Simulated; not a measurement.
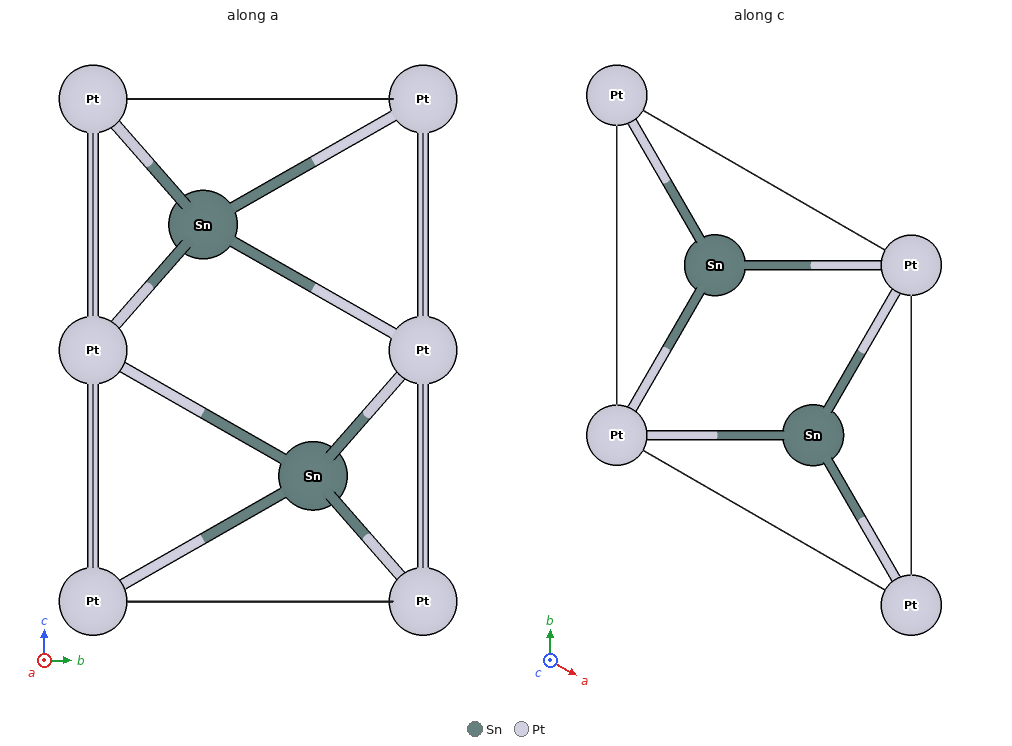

Drawn in the ball-and-stick manner and seen along the a axis and along the c axis. One simulation cell is outlined, and atoms on its boundary appear in each equivalent place.

Input for the calculation:
```yaml
crystal:
  lattice:
    - [4.1653403037, 0.0, 0.0]
    - [-2.0826701519, 3.6072905184, 0.0]
    - [0.0, 0.0, 5.4936001276]
  atoms:
    - { symbol: Sn, position: [0.3333333333, 0.6666666667, 0.25] }
    - { symbol: Sn, position: [0.6666666667, 0.3333333333, 0.75] }
    - { symbol: Pt, position: [0.0, 0.0, 0.0] }
    - { symbol: Pt, position: [0.0, 0.0, 0.5] }
basis:
  ecutwfc: 420
kpoints:
  mp_grid: { grid: [12, 12, 10] }
hamiltonian:
  xc: pbesol
scf:
  occupations: { method: gaussian, width: 0.1 }
output:
  forces: true
  stress: true
  eigenvalues: true
  write_density: true
  write_potential: true
  elf: true
  volumetric_format: npy
```
Run as:
```sh
dft run input.yaml --threads 1 --pin off --max-ram 2560MiB --backend cpu --events-out ev --progress --plain --runs-dir out
```

The calculation used DFT PBEsol, scalar-relativistic, plane waves, PAW, with a cutoff energy of 420 eV, a 12×12×10 k-point grid, Gaussian smearing of 0.1 eV, no spin polarisation.

> Classify it as metallic or gapped, with the value.

A metal: bands cross the Fermi level.

> Would the cell expand or shrink if it could?

The computed pressure is -4.1 GPa (stretched: it would shrink). The stress isn't hydrostatic: its largest component is 4.6 GPa in size.

The structure comes from a structure as deposited in the Crystallography Open Database. The cell was then strained or its atoms displaced on purpose. The program was used for an electronic-structure calculation on it.

At this level of theory the run's own cell isn't at rest (stretched, at -4 GPa), so its distances can differ from those at equilibrium, the more so the softer the solid.

Time and hardware: the PBEsol single point behind this (4 atoms in its input) took 18 s of wall time on one thread of Intel Xeon Platinum 8259CL (Skylake/Cascade Lake), with a peak memory of 0.57 GiB. The host was shared, so the time is rough. The program was a development build.
